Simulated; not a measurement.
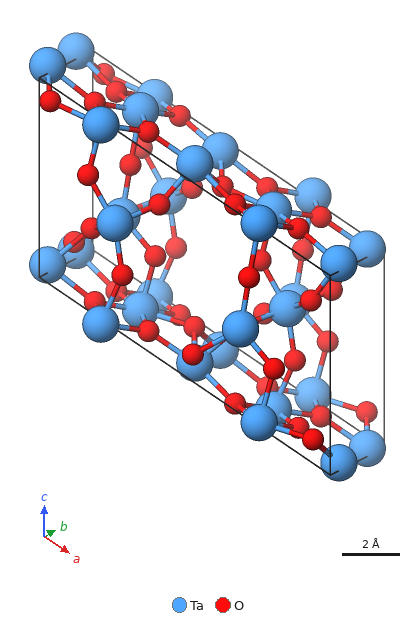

Figure 1. The structure as given in the input (ball-and-stick view of the cell 2 times as large as that of the calculation, set on its symmetry axes, seen slightly off an axis). An atom can appear more than once, as a periodic image.

# Ta2O5: band-structure calculation (part 1 of 2)

The run: band-structure calculation of Ta2O5 (Cm, 21 atoms in the cell). Method and program: DFT r2SCAN, scalar-relativistic, plane waves, PAW, no spin polarisation.

The structure derives from a Materials Project entry.

The input
```yaml
crystal:
  lattice:
    - [6.3230220436, -3.4943612528, 0.0041204933]
    - [6.3230220436, 3.4943612528, 0.0041204933]
    - [-3.7748855222, 0.0, 6.0707824318]
  atoms:
    - { symbol: Ta, position: [0.7783278764, 0.2502268215, 0.9845547708] }
    - { symbol: Ta, position: [0.7882257621, 0.7882257621, 0.0250630699] }
    - { symbol: Ta, position: [0.2502268215, 0.7783278764, 0.9845547708] }
    - { symbol: Ta, position: [0.7399476682, 0.7399476682, 0.4714353717] }
    - { symbol: Ta, position: [0.308568724, 0.308568724, 0.5727234036] }
    - { symbol: Ta, position: [0.2443601852, 0.2443601852, 0.9793590832] }
    - { symbol: O, position: [0.9619848199, 0.9619848199, 0.0794045969] }
    - { symbol: O, position: [0.831976369, 0.831976369, 0.3208541788] }
    - { symbol: O, position: [0.6317216492, 0.0937602438, 0.6499050671] }
    - { symbol: O, position: [0.8713652007, 0.4553473682, 0.9647464105] }
    - { symbol: O, position: [0.5648750171, 0.1638413118, 0.0306908655] }
    - { symbol: O, position: [0.714319017, 0.714319017, 0.7059795927] }
    - { symbol: O, position: [0.8180968424, 0.4283936108, 0.2880466516] }
    - { symbol: O, position: [0.4723969949, 0.4723969949, 0.8639867327] }
    - { symbol: O, position: [0.2791005601, 0.2791005601, 0.2856695663] }
    - { symbol: O, position: [0.4553473682, 0.8713652007, 0.9647464105] }
    - { symbol: O, position: [0.1638413118, 0.5648750171, 0.0306908655] }
    - { symbol: O, position: [0.4283936108, 0.8180968424, 0.2880466516] }
    - { symbol: O, position: [0.0937602438, 0.6317216492, 0.6499050671] }
    - { symbol: O, position: [0.1936349464, 0.1936349464, 0.6588256924] }
    - { symbol: O, position: [0.0596756313, 0.0596756313, 0.8801468008] }
basis:
  ecutwfc: 500
kpoints:
  mp_grid: { grid: [4, 4, 4] }
  band_path:
    path:
      - [[0.0, 0.0, 0.0], [-0.35578918, 0.35578918, 0.0]]
      - [[0.35578918, 0.64421082, 0.0], [0.5, 0.5, 0.0], [0.0, 0.0, 0.0], [0.5, 0.5, -0.5], [0.25707306, 0.74292694, -0.5]]
      - [[-0.25707306, 0.25707306, -0.5], [0.0, 0.0, -0.5], [0.0, 0.0, 0.0]]
      - [[0.0, 0.5, -0.5], [0.0, 0.0, 0.0], [0.0, 0.5, 0.0]]
    npoints: 10
hamiltonian:
  xc: r2scan
scf:
  occupations: { method: gaussian, width: 0.02 }
  n_extra_bands: 52
output:
  forces: true
  stress: true
  eigenvalues: true
  populations: true
  dos: { projected: true, de: 0.02, nscf_kmesh: { grid: [6, 6, 6] } }
  bader: false
```

Hardware: 4 threads of Intel Xeon @ 2.50GHz (Skylake/Cascade Lake), 189 GiB of memory available, shared host.

Launch command:
```bash
dft run input.yaml --threads 4 --pin off --max-ram 10240MiB --backend cpu --events-out ev --progress --plain --runs-dir out
```

What the program printed
```
scf.n_extra_bands = 52 over 84 filled bands (N_el = 168.0): the run solves 136 bands
Engine: dft, x86_64-unknown-linux-gnu
Pseudopotentials: kind: paw
Pseudopotential: Ta, paw, valence charge 13, recommended cutoff 500 eV (meta_gga), Ta.paw
Pseudopotential: O, paw, valence charge 6, recommended cutoff 500 eV (meta_gga), O.paw
Functional definition: r2SCAN
  parameter k0 = 0.174
  parameter k1 = 0.065
  parameter a1 = 4.9479
  exchange = r2scan_x(k0 = k0, k1 = k1, a1 = a1)
  correlation = r2scan_c
Crystal: 21 atoms, lattice volume = 268.376 Å³
Basis set: ecut = 500 eV, 6797 PW (Γ), exchange–correlation on 216×216×216 points (64 copies of the dense FFT grid, shifted against one another)
Bands: 136, of which v1, the nominal top of the filled ones, is band 84 counted from 1 (83 counted from 0)
Symmetry: 2 space group operations
Space group: Cm (ITA 8), of the structure as read, at distance tolerance 6.5e-5 Å
k-points: 24 of 64 (time reversal used)
Non-local potential: Ta, projectors of the file, l = 0: 3, l = 1: 2, l = 2: 2, l = 3: 1
Non-local potential: O, projectors of the file, l = 0: 2, l = 1: 2, l = 2: 1
PAW form: soft (Blöchl's): semilocal exchange-correlation on the pseudo side does not see the compensation charge
PAW frozen core: Ta, regenerated for the run's functional (the file was generated under x = pbe(κ = 0.804, μ = 0.2195149727645171), c = pbe(β = 0.06672455060314922))
PAW frozen core: O, regenerated for the run's functional (the file was generated under x = pbe(κ = 0.804, μ = 0.2195149727645171), c = pbe(β = 0.06672455060314922))
PAW one-centre angular grid: Ta, 590 points (default); XC on 160 Gauss nodes
PAW one-centre angular grid: O, 302 points (default); XC on 160 Gauss nodes
Initial density: superposition of atomic densities (neutral atoms: chi_scale 0, normalization atom), corrected by the library's trained network
Initial wavefunctions: pseudopotential atomic-orbital guess
Functional: x = r2scan, c = r2scan; τ floored in thin density (d = 2e-4 eV/Å³)
SCF iter   1: F=—  HF=-68219.063090 eV  |F-HF|=—  |Δ(HF+E_count)|=         —  Δρ=1.19e-2  dr2=4.05e-1  dr2_τ=1.45e0  ethr=1.77e-3  ⟨swp⟩=6.0  Hψ=13431  notcnv=0  defer=726
preconditioner: auto → Resta (q_TF=auto, 2.523 Å⁻¹)  ε∞=3.2  [insulator: Δε(μ)=3.882 eV  Ē_g=16.682 eV  σ=0.020 eV  W_gap=1.00  n_scr=64 (ndim 8)  ℏωp=24.8 eV  f_vac=0.149  D(μ)=0.00/eV (n_scr^D=0)  ε∞_Penn≈3.2]
SCF iter   2: F=—  HF=-68219.373092 eV  |F-HF|=—  |Δ(HF+E_count)|=   3.10e-1  Δρ=6.18e-3  dr2=3.42e-2  dr2_τ=2.32e-2  ethr=2.41e-4  ⟨swp⟩=2.0  Hψ=5352  notcnv=0  defer=1104
SCF iter   3: F=—  HF=-68219.378377 eV  |F-HF|=—  |Δ(HF+E_count)|=   5.28e-3  Δρ=2.92e-3  dr2=1.14e-2  dr2_τ=1.49e-3  ethr=2.03e-5  ⟨swp⟩=2.0  Hψ=3586  notcnv=0  defer=1104
SCF iter   4: F=—  HF=-68219.380226 eV  |F-HF|=—  |Δ(HF+E_count)|=   1.85e-3  Δρ=7.17e-4  dr2=1.09e-3  dr2_τ=2.13e-4  ethr=6.79e-6  ⟨swp⟩=2.0  Hψ=3585  notcnv=0  defer=1104
SCF iter   5: F=—  HF=-68219.380085 eV  |F-HF|=—  |Δ(HF+E_count)|=   1.40e-4  Δρ=1.90e-4  dr2=7.01e-5  dr2_τ=1.32e-5  ethr=6.46e-7  ⟨swp⟩=2.0  Hψ=3594  notcnv=0  defer=1104
SCF iter   6: F=—  HF=-68219.379938 eV  |F-HF|=—  |Δ(HF+E_count)|=   1.48e-4  Δρ=7.17e-5  dr2=1.30e-5  dr2_τ=1.63e-6  ethr=4.17e-8  ⟨swp⟩=2.0  Hψ=3673  notcnv=0  defer=1104
SCF iter   7: F=—  HF=-68219.379943 eV  |F-HF|=—  |Δ(HF+E_count)|=   5.30e-6  Δρ=3.31e-5  dr2=2.76e-6  dr2_τ=4.11e-7  ethr=7.76e-9  ⟨swp⟩=2.0  Hψ=3478  notcnv=0  defer=1104
SCF iter   8: F=—  HF=-68219.379943 eV  |F-HF|=—  |Δ(HF+E_count)|=   1.70e-7  Δρ=9.48e-6  dr2=2.48e-7  dr2_τ=3.42e-8  ethr=1.64e-9  ⟨swp⟩=2.0  Hψ=3598  notcnv=0  defer=1104
SCF iter   9: F=-68219.379944 eV  HF=-68219.379944 eV  |F-HF|=9.08e-9  |Δ(HF+E_count)|=   1.65e-7  Δρ=3.98e-6  dr2=4.63e-8  dr2_τ=4.72e-9  ethr=5.95e-11  ⟨swp⟩=13.0  Hψ=18817  notcnv=0
SCF 1 converged in 9 iterations: F = -68219.379944 eV  dr2 = 4.63e-8
  greatest PAW one-centre occupation: 0.998 electrons in one spin orbital (limit 2), on the Ta atom at site 4 (counted from 0), in its partial waves of l = 0
```

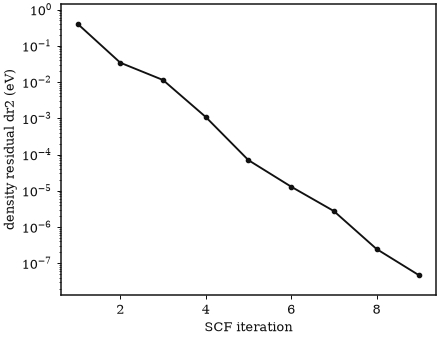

Figure 2. Convergence of the self-consistent field: density residual dr2 against the SCF iteration. The residual falls at every step.

```
NSCF: frozen V_eff on 94 k-points
NSCF: frozen V_eff on 68 k-points
SCF converged after 9 iterations
Free energy (F): -68219.379944 eV
Harris-Foulkes:  -68219.379944 eV  (|F-HF|=9.08e-9)
Internal energy: -68219.379944 eV  (E = F + TS)
E sigma→0 (E₀):  -68219.379944 eV
Fermi energy:    9.265632 eV
--- Per-component energies (eV) ---
  E_band       = -1628.296621
  E_kinetic    = 4831.728305
  E_local      = -13304.487363  (includes V_loc(G=0)·N_el)
  E_nonlocal   = 796.845318
  E_hartree    = 5034.488624
  E_xc         = -2323.981699
  E_vxc        = -2910.144597  (∫ρ·V_xc dr)
  E_paw        = -52939.413020  (= ΣΔE_a)
  E_vpaw       = -1279.078175  (= ΣTr[D̂ρ^β])
  E_aug_tail   = 0.015654  (compensation charges beyond the density's cutoff)
  E_vtau       = 167.838658  (kinetic-family band-sum trace: ∫τ·v_τ [+ j·A + Jᵃ·Aᵃ] dr)
  E_ewald      = -10309.558968
  E_core_change = -5.016795  (= ΣΔE_core)
  E_smearing   = -0.000000  (= −TS)
  E_closure    = -0.000000  (closes the sum)
  Σ components = -68219.379944   (vs F -68219.379944, Δ=0.00e0)
--- Forces (eV/Å), atoms counted from 1 ---
  atom   1  Ta     0.00129000    -0.00030204     0.00217014
  atom   2  Ta    -0.00141975    -0.00000000    -0.00362633
  atom   3  Ta     0.00129000     0.00030204     0.00217014
  atom   4  Ta    -0.00218679     0.00000000    -0.00041831
  atom   5  Ta    -0.00272625    -0.00000000     0.00141585
  atom   6  Ta     0.00106369     0.00000000    -0.00323016
  atom   7  O      0.00030838    -0.00000000     0.00025169
  atom   8  O      0.00087490    -0.00000000    -0.00056628
  atom   9  O      0.00025018    -0.00011830     0.00071792
  atom  10  O      0.00109392     0.00054566    -0.00010557
  atom  11  O     -0.00035966     0.00060534    -0.00001119
  atom  12  O     -0.00022431    -0.00000000     0.00196067
  atom  13  O     -0.00060235     0.00001028    -0.00041032
  atom  14  O     -0.00056014     0.00000000     0.00002353
  atom  15  O      0.00093571    -0.00000000    -0.00055120
  atom  16  O      0.00109392    -0.00054566    -0.00010557
  atom  17  O     -0.00035966    -0.00060534    -0.00001119
  atom  18  O     -0.00060235    -0.00001028    -0.00041032
  atom  19  O      0.00025018     0.00011830     0.00071792
  atom  20  O      0.00030953    -0.00000000     0.00080322
  atom  21  O      0.00017721     0.00000000    -0.00073028
  max |Σ_I F_I| component: 1.04e-4 eV/Å
--- Stress (GPa, compression-positive) ---
        0.003292       0.000000      -0.002869
        0.000000       0.002581      -0.000000
       -0.002877      -0.000000      -0.002456
  P = ⅓ Tr σ = 0.0011 GPa (0.011 kbar)
--- Band table (eV; the first three rows and the last of 24) ---
  k-point 0: bands = ["-61.9338", "-61.9204", "-61.9144", "-61.8051", "-61.6392", "-61.5237", "-28.0890", "-27.8987", "-27.8927", "-27.8821", "-27.8362", "-27.7915", "-27.7477", "-27.7243", "-27.6706", "-27.6651", "-27.6412", "-27.6250", "-27.5855", "-27.4528", "-27.4469", "-27.4235", "-27.4127", "-27.3392", "-12.2726", "-11.1346", "-10.9691", "-10.7635", "-10.6427", "-10.5844", "-10.3913", "-10.1854", "-10.1416", "-9.8917", "-9.7943", "-9.6777", "-9.5448", "-9.4004", "-8.8786", "1.4381", "1.4698", "1.8009", "1.9309", "2.0617", "2.2109", "2.3073", "2.4871", "2.4914", "2.7418", "2.8316", "2.9729", "3.1802", "3.4758", "3.5691", "4.1025", "4.2016", "4.3593", "4.3853", "4.6169", "4.8133", "4.8163", "4.9043", "5.0600", "5.1817", "5.2600", "5.3950", "5.5944", "5.6352", "5.7736", "5.8712", "5.9688", "6.0413", "6.0982", "6.1328", "6.3216", "6.4534", "6.6332", "6.6355", "6.7212", "6.7772", "6.9308", "7.0023", "7.1816", "7.3589", "11.2595", "11.4226", "11.7921", "11.8880", "12.1035", "12.1716", "12.3720", "12.4391", "12.7114", "12.7202", "13.1598", "13.2728", "13.7155", "13.9893", "14.1186", "14.1458", "14.3456", "14.3986", "14.7237", "14.8714", "15.1190", "15.4509", "16.1420", "16.4651", "16.6815", "16.7626", "16.9808", "17.1814", "17.9992", "18.5842", "18.7671", "18.8756", "19.1432", "19.4011", "19.6433", "19.9837", "20.2614", "20.5007", "20.7396", "20.9999", "21.5007", "21.6396", "22.0121", "22.4961", "22.8606", "23.4076", "23.6344", "24.1419", "24.1868", "24.3494", "24.4787", "24.6666"]
```

Time and hardware: the r2SCAN single point behind this (21 atoms in its input) took 9.1 min of wall time on 4 threads of Intel Xeon at 2.5 GHz (Skylake/Cascade Lake). The machine was shared with other jobs. The program was a development build.
